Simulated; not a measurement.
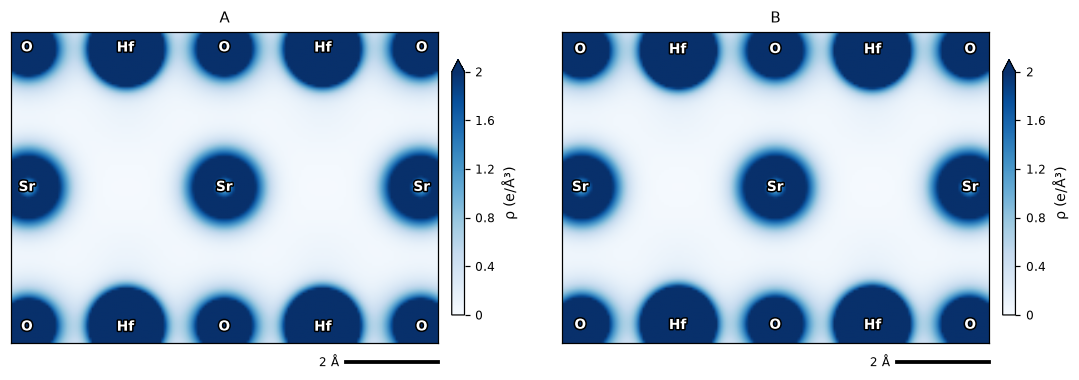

SrHfO$_{3}$. The valence electron density of two cells that differ in size, on the (011̄) plane of each (indices in the axes of the calculation cell), at one length scale and on one colour scale: A has 15.7 Å³ an atom and B 15.2.

Computed with DFT PBE, scalar-relativistic, plane waves, PAW.

Core electrons are frozen (PAW), and the valence fields are smoothed inside the atomic spheres.

What changes from the larger cell to the smaller?

Answer. From the larger cell to the smaller, the shortest Sr–O contact goes from 3.03 to 2.99 Å, and the density at its midpoint from 0.09 to 0.09 e/Å³; Hf–O goes from 2.14 to 2.12 Å, and the density at its midpoint from 0.65 to 0.7 e/Å³; the pressure goes from −12 to −8 GPa; the Kohn–Sham gap goes from 3.6 eV to 3.7 eV.

Run times: of two timed runs behind this (PBE single point; inputs of 5 atoms), the shorter took 7.9 s of wall time and the longer 8.4 s, on one thread of Arm Neoverse N1. The hosts were shared, and the program was a development build.
